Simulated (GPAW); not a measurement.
System: Cr.

The calculation's input:

```
from ase import Atoms
from ase.dft.bandgap import bandgap
from ase.io import write
from ase.units import Bohr, GPa
from gpaw import GPAW, PW
from gpaw.elf import elf_from_dft_calculation

atoms = Atoms(['Cr'],
              cell=[[-1.49433666, 1.54520073, 1.39321534],
                    [1.56967216, -1.45095608, 1.37430619],
                    [1.40634308, 1.3629625, -1.29897069]],
              scaled_positions=[[0.0, 0.0, 0.0]],
              pbc=True)
atoms.set_initial_magnetic_moments([3.0])

calc = GPAW(mode=PW(600),
            xc='PBE',
            kpts={'size': (13, 13, 13), 'gamma': True},
            occupations={'name': 'fermi-dirac', 'width': 0.05},
            nbands=11,
            convergence={'density': 1e-05, 'energy': 1e-05},
            maxiter=150,
            txt='gpaw.txt')
atoms.calc = calc
energy = atoms.get_potential_energy()
forces = atoms.get_forces()
stress = atoms.get_stress()
calc.write('gs.gpw')
write('result.traj', atoms)
print(f'Energy: {energy:.6f} eV')
print('Forces (eV/A):')
print(forces.round(4))
print('Stress (GPa):', (stress / GPa).round(3))
print('Moments:', calc.get_magnetic_moments().round(3))
print('Fermi level:', round(calc.get_fermi_level(), 4), 'eV')
print(f'Gap: {bandgap(calc)[0]:.4f} eV, direct: {bandgap(calc, direct=True)[0]:.4f} eV')

# fields on the real-space grid
write('density.cube', atoms, data=calc.get_pseudo_density() * Bohr**3)
write('potential.cube', atoms, data=calc.get_electrostatic_potential())
write('spin.cube', atoms, data=(calc.get_pseudo_density(spin=0) - calc.get_pseudo_density(spin=1)) * Bohr**3)
write('elf.cube', atoms, data=elf_from_dft_calculation(calc).data)
```

Launched as:

```sh
OMP_NUM_THREADS=1 python run.py
```

Below, planes, directions and counts refer to the conventional cell (a = 2.35 Å, b = 2.54 Å, c = 2.54 Å, α = 110.17°, β = 111.20°, γ = 105.10°).

Space group P-1; computed pressure about −8 GPa in this cell; spin-polarised.

Method: Kohn-Sham DFT of a periodic cell, PBE, GPAW PAW data sets (gpaw-data 1.2.1) (GPAW).

What can the converged valence pseudo-density and electron localisation function tell about the bonding?

Cr–Cr (2.35 Å): ρ at the midpoint is about 0.45 e/Å³; the ELF is about 0.25 at the midpoint (no shared electron pair shows on this line).
Cr–Cr (2.54 Å): the density is about 0.33 e/Å³ at the midpoint; the ELF is about 0.25 at the midpoint; no localised pair shows between them.

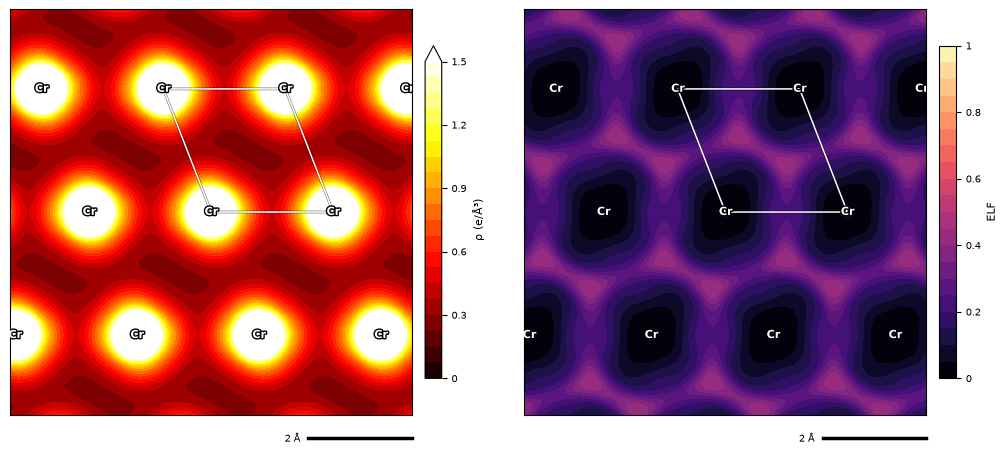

Computed valence pseudo-density and electron localisation function on the (010) plane of the conventional cell, in this order. 

The PBE single point behind this took 2.1 min of wall time on one thread of Intel Xeon 6975P-C (Granite Rapids). The host was shared with other jobs.
